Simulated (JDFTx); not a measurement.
# Band-structure run of HfO2

- system: HfO2 (Fm-3m, 3 atoms in the cell)
- method: Kohn-Sham DFT of a periodic cell, PBEsol, PseudoDojo-SR-PBEsol-0.4.1-standard, no spin polarisation (JDFTx 1.7.0 (patched build))

The structure derives from an entry of the Crystallography Open Database.

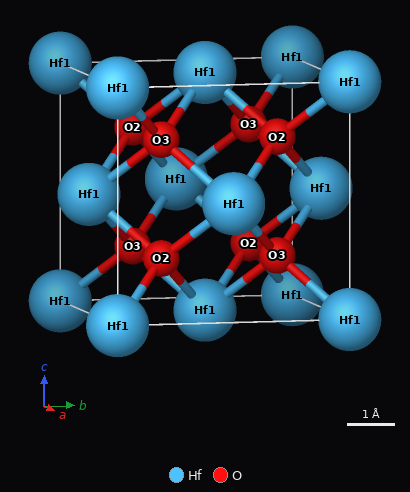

*The input geometry (ball-and-stick view of the cell 4 times as large as that of the calculation, set on its symmetry axes, seen slightly off an axis; atoms are numbered from 1 in the order of the input).*

Key numbers:

- outcome: converged
- space group (tolerance 0.01 Å): Fm-3m (225)
- electrons treated: 24
- gap on the band path: 3.64 eV
- hardware: 1 thread of Arm Neoverse V1, 24 GiB of memory available, shared host
- wall time: 32 s
- peak memory: 0.11 GiB

Notes:

Spin–orbit coupling is left out, which matters for Hf.

Input file:
```
lattice \
    0.0000000000     4.8329745637     4.8329745637 \
    4.8329745637     0.0000000000     4.8329745637 \
    4.8329745637     4.8329745637     0.0000000000
coords-type Lattice
ion Hf     0.0000000000     0.0000000000     0.0000000000 1
ion O      0.7500000000     0.7500000000     0.7500000000 1
ion O      0.2500000000     0.2500000000     0.2500000000 1

ion-species pseudo/Hf.upf
ion-species pseudo/O.upf
elec-cutoff 42 336
elec-ex-corr gga-PBEsol
elec-smearing Fermi 0.0018374661
elec-n-bands 18
electronic-minimize nIterations 30 energyDiffThreshold 1e-06
davidson-band-ratio 1.3
forces-output-coords Cartesian
include path.kpoints
symmetries none
fix-electron-density run.$VAR

dump-name bands.$VAR
dump End Ecomponents EigStats BandEigs Kpoints Forces
```

File path.kpoints:
```
kpoint +0.0000000000 +0.0000000000 +0.0000000000 0.020000000000
kpoint +0.0714285714 +0.0000000000 +0.0714285714 0.020000000000
kpoint +0.1428571429 +0.0000000000 +0.1428571429 0.020000000000
kpoint +0.2142857143 +0.0000000000 +0.2142857143 0.020000000000
kpoint +0.2857142857 +0.0000000000 +0.2857142857 0.020000000000
kpoint +0.3571428571 +0.0000000000 +0.3571428571 0.020000000000
kpoint +0.4285714286 +0.0000000000 +0.4285714286 0.020000000000
kpoint +0.5000000000 +0.0000000000 +0.5000000000 0.020000000000
kpoint +0.5000000000 +0.0833333333 +0.5833333333 0.020000000000
kpoint +0.5000000000 +0.1666666667 +0.6666666667 0.020000000000
kpoint +0.5000000000 +0.2500000000 +0.7500000000 0.020000000000
kpoint +0.4375000000 +0.3125000000 +0.7500000000 0.020000000000
kpoint +0.3750000000 +0.3750000000 +0.7500000000 0.020000000000
kpoint +0.3281250000 +0.3281250000 +0.6562500000 0.020000000000
kpoint +0.2812500000 +0.2812500000 +0.5625000000 0.020000000000
kpoint +0.2343750000 +0.2343750000 +0.4687500000 0.020000000000
kpoint +0.1875000000 +0.1875000000 +0.3750000000 0.020000000000
kpoint +0.1406250000 +0.1406250000 +0.2812500000 0.020000000000
kpoint +0.0937500000 +0.0937500000 +0.1875000000 0.020000000000
kpoint +0.0468750000 +0.0468750000 +0.0937500000 0.020000000000
kpoint +0.0000000000 +0.0000000000 +0.0000000000 0.020000000000
kpoint +0.0833333333 +0.0833333333 +0.0833333333 0.020000000000
kpoint +0.1666666667 +0.1666666667 +0.1666666667 0.020000000000
kpoint +0.2500000000 +0.2500000000 +0.2500000000 0.020000000000
kpoint +0.3333333333 +0.3333333333 +0.3333333333 0.020000000000
kpoint +0.4166666667 +0.4166666667 +0.4166666667 0.020000000000
kpoint +0.5000000000 +0.5000000000 +0.5000000000 0.020000000000
kpoint +0.5250000000 +0.4500000000 +0.5250000000 0.020000000000
kpoint +0.5500000000 +0.4000000000 +0.5500000000 0.020000000000
kpoint +0.5750000000 +0.3500000000 +0.5750000000 0.020000000000
kpoint +0.6000000000 +0.3000000000 +0.6000000000 0.020000000000
kpoint +0.6250000000 +0.2500000000 +0.6250000000 0.020000000000
kpoint +0.5625000000 +0.2500000000 +0.6875000000 0.020000000000
kpoint +0.5000000000 +0.2500000000 +0.7500000000 0.020000000000
kpoint +0.5000000000 +0.2916666667 +0.7083333333 0.020000000000
kpoint +0.5000000000 +0.3333333333 +0.6666666667 0.020000000000
kpoint +0.5000000000 +0.3750000000 +0.6250000000 0.020000000000
kpoint +0.5000000000 +0.4166666667 +0.5833333333 0.020000000000
kpoint +0.5000000000 +0.4583333333 +0.5416666667 0.020000000000
kpoint +0.5000000000 +0.5000000000 +0.5000000000 0.020000000000
kpoint +0.4791666667 +0.4791666667 +0.5416666667 0.020000000000
kpoint +0.4583333333 +0.4583333333 +0.5833333333 0.020000000000
kpoint +0.4375000000 +0.4375000000 +0.6250000000 0.020000000000
kpoint +0.4166666667 +0.4166666667 +0.6666666667 0.020000000000
kpoint +0.3958333333 +0.3958333333 +0.7083333333 0.020000000000
kpoint +0.3750000000 +0.3750000000 +0.7500000000 0.020000000000
kpoint +0.6250000000 +0.2500000000 +0.6250000000 0.020000000000
kpoint +0.5833333333 +0.1666666667 +0.5833333333 0.020000000000
kpoint +0.5416666667 +0.0833333333 +0.5416666667 0.020000000000
kpoint +0.5000000000 +0.0000000000 +0.5000000000 0.020000000000
```

Launched with:
```bash
jdftx -c 1 -i bands.in -o bands.out
```

Output:
```
*************** JDFTx 1.7.0 (patched build) ***************

Input parsed successfully to the following command list (including defaults):
[... the input with its defaults ...]

---------- Initializing the Grid ----------
R =
[            0      4.83297      4.83297  ]
[      4.83297            0      4.83297  ]
[      4.83297      4.83297            0  ]
unit cell volume = 225.774
G =
[  -0.650033   0.650033   0.650033  ]
[   0.650033  -0.650033   0.650033  ]
[   0.650033   0.650033  -0.650033  ]
Minimum fftbox size, Smin = [  60  60  60  ]
Chosen fftbox size, S = [  60  60  60  ]

---------- Initializing tighter grid for wavefunction operations ----------
R =
[            0      4.83297      4.83297  ]
[      4.83297            0      4.83297  ]
[      4.83297      4.83297            0  ]
unit cell volume = 225.774
G =
[  -0.650033   0.650033   0.650033  ]
[   0.650033  -0.650033   0.650033  ]
[   0.650033   0.650033  -0.650033  ]
Minimum fftbox size, Smin = [  40  40  40  ]
Chosen fftbox size, S = [  40  40  40  ]

---------- Exchange Correlation functional ----------
Initalized PBEsol GGA exchange.
Initalized PBEsol GGA correlation.

---------- Setting up pseudopotentials ----------
Width of ionic core gaussian charges (only for fluid interactions / plotting) set to 0

Reading pseudopotential file 'pseudo/Hf.upf':
  'Hf' pseudopotential, 'PBESOL' functional
  Generated using ONCVPSP code by D. R. Hamann
  12 valence electrons, 4 orbitals, 8 projectors, 1001 radial grid points, with lMax = 3
    5S    l: 0   occupation:  2.0   eigenvalue: -2.463722
    5P    l: 1   occupation:  6.0   eigenvalue: -1.307898
    5D    l: 2   occupation:  2.0   eigenvalue: -0.099752
    6S    l: 0   occupation:  2.0   eigenvalue: -0.188562
  Core radius for overlap checks: 2.38 bohrs.

Reading pseudopotential file 'pseudo/O.upf':
  'O' pseudopotential, 'PBESOL' functional
  Generated using ONCVPSP code by D. R. Hamann
  6 valence electrons, 2 orbitals, 5 projectors, 936 radial grid points, with lMax = 2
    2S    l: 0   occupation:  2.0   eigenvalue: -0.874950
    2P    l: 1   occupation:  4.0   eigenvalue: -0.329796
  Core radius for overlap checks: 1.39 bohrs.

Initialized 2 species with 3 total atoms.

Folded 50 k-points by 1x1x1 to 50 k-points.

---------- Setting up k-points, bands, fillings ----------
No reducable k-points.
Computing the number of bands and number of electrons
Calculating initial fillings.
nElectrons:  24.000000   nBands: 18   nStates: 50

----- Setting up reduced wavefunction bases (one per k-point) -----
average nbasis = 2931.400 , ideal nbasis = 2935.225

---------- Setting up ewald sum ----------
Optimum gaussian width for ewald sums = 2.051618 bohr.
Real space sum over 1331 unit cells with max indices [  5  5  5  ]
Reciprocal space sum over 3375 terms with max indices [  7  7  7  ]

---------- Allocating electronic variables ----------
Reading n from file 'run.n' ... done
Initializing wave functions:  linear combination of atomic orbitals

----------- Band structure minimization -------------
Minimization will be done independently for each quantum number.

---- Minimization of quantum number:     0  [ +0.0000000 +0.0000000 +0.0000000 ]  0.040000000 ----
BandDavidson: Iter:   0  Eband: +0.084424131354800
BandDavidson: Iter:   1  Eband: +0.079938641851545  dEband: -4.485490e-03
BandDavidson: Iter:   2  Eband: +0.079211038704000  dEband: -7.276031e-04
BandDavidson: Iter:   3  Eband: +0.079108606551806  dEband: -1.024322e-04
[... 639 lines of inner loops ...]
BandDavidson: Iter:   8  Eband: +0.082097569162381  dEband: -1.056433e-06
BandDavidson: Iter:   9  Eband: +0.082097230623378  dEband: -3.385390e-07
BandDavidson: Converged (dEband<1.000000e-06)
	FillingsUpdate:  mu: +0.518272574  nElectrons: 24.000000

Dumping 'bands.eigStats' ...
	eMin: -1.816053 at state 0 ( [ +0.000000 +0.000000 +0.000000 ] spin 0 )
	HOMO: +0.433070 at state 7 ( [ +0.500000 +0.000000 +0.500000 ] spin 0 )
	mu  : +0.518273
	LUMO: +0.566882 at state 49 ( [ +0.500000 +0.000000 +0.500000 ] spin 0 )
	eMax: +0.914318 at state 8 ( [ +0.500000 +0.083333 -0.416667 ] spin 0 )
	HOMO-LUMO gap: +0.133812
	Optical gap  : +0.133812 at state 7 ( [ +0.500000 +0.000000 +0.500000 ] spin 0 )
Done!
```
